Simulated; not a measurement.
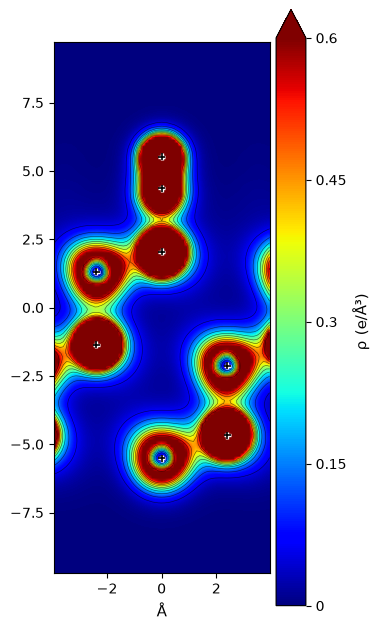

The valence electron density on a plane through atoms (crosses mark nuclei in the plane).

The calculation used DFT PBEsol, scalar-relativistic, plane waves, PAW.

Candidates:
A. W$_{2}$N$_{3}$, a = 4.98 Å, b = 8.57 Å, c = 5.32 Å, α = 90.00°, β = 108.34°, γ = 90.00°. Space group Cm; a cell that goes back to a database of computed crystals (as listed there, or changed since), not necessarily the ambient phase.
B. In$_{3}$P$_{3}$CO (slab), a = 4.16 Å, b = 4.16 Å, c = 27.79 Å, α = 90.00°, β = 90.00°, γ = 120.00°. Relaxed with some atoms or directions held in place (force components of up to 0.7 eV/Å remain).
C. Zr$_{5}$S$_{12}$ (slab), a = 3.63 Å, b = 8.61 Å, c = 27.14 Å, α = 90.00°, β = 90.00°, γ = 90.00°. Not relaxed (largest force 1.2 eV/Å).

### Which candidate gave the map?

Candidate B: In$_{3}$P$_{3}$CO on the (110) plane of the calculation cell, a cut from vacuum to vacuum, which holds P, In, C and O. C–O (1.15 Å): ρ at the midpoint is about 3.9 e/Å³. In–C (2.33 Å): ρ is about 0.41 e/Å³ halfway.

Wall-clock times: PBEsol relaxation (8 atoms), 19 s; PBEsol single point (2 runs, 10 to 17 atoms), 16 to 87 s each. They ran on 2 threads of AMD EPYC 9R45 (Zen 5) or Intel Xeon Platinum 8259CL (Skylake/Cascade Lake). The times give a sense of scale, and aren't a controlled comparison. The hosts were shared, so the times are rough. The program was a development build.
